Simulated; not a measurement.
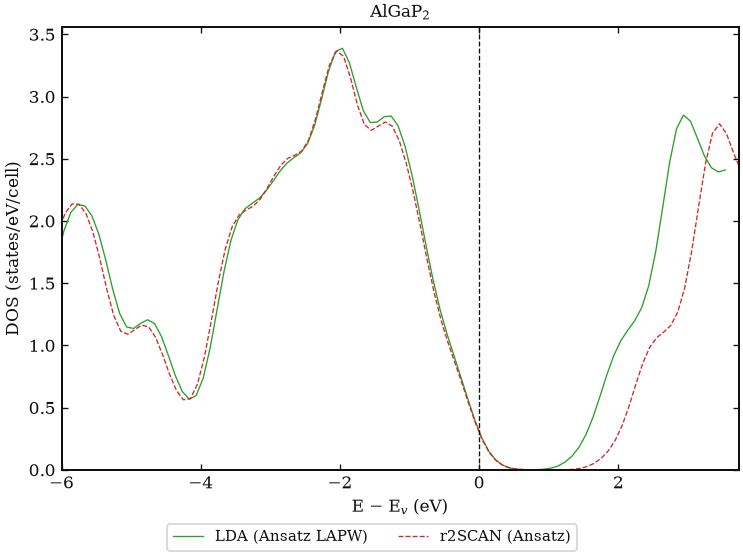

Total densities of states of AlGaP$_{2}$, space group P-4m2 (No. 115), 4 atoms in the cell (a = 3.865 Å, c = 5.456 Å (tetragonal axes)), by two methods on the same cell. The DOS curves are built from the levels of the k mesh with Gaussians 0.55 eV wide, which also blur the band edges; ripples of that width can come from the mesh. Each is counted from its own valence-band top.

### How do the methods compare?

LDA (LAPW) gives a gap of 1.46 eV and r2SCAN gives a gap of 1.88 eV.

Settings. LDA (LAPW): all-electron LAPW, no spin polarisation, no spin-orbit coupling, 7×7×5 k mesh, Fermi-Dirac smearing of 0.05 eV. r2SCAN: built-in PAW, no spin polarisation, no spin-orbit coupling, 7×7×5 k mesh, 500 eV cutoff, Fermi-Dirac smearing of 0.05 eV.

Gaps are the smallest over all k points computed. The two runs differ in basis as well. LDA, GGA and most meta-GGA functionals understate gaps. The cell comes from a database of computed structures, and whether it is the stable form of this composition wasn't checked. r2SCAN: the PAW data sets were made with another functional.

Wall times with 4 atoms in the input: LDA band structure, 23 s on 2 threads of Arm Neoverse V2; r2SCAN band structure, 25 s on one thread of Intel Xeon at 2.3 GHz. Each time covers all that its run computed. The hosts were shared with other jobs. The program was a development build.
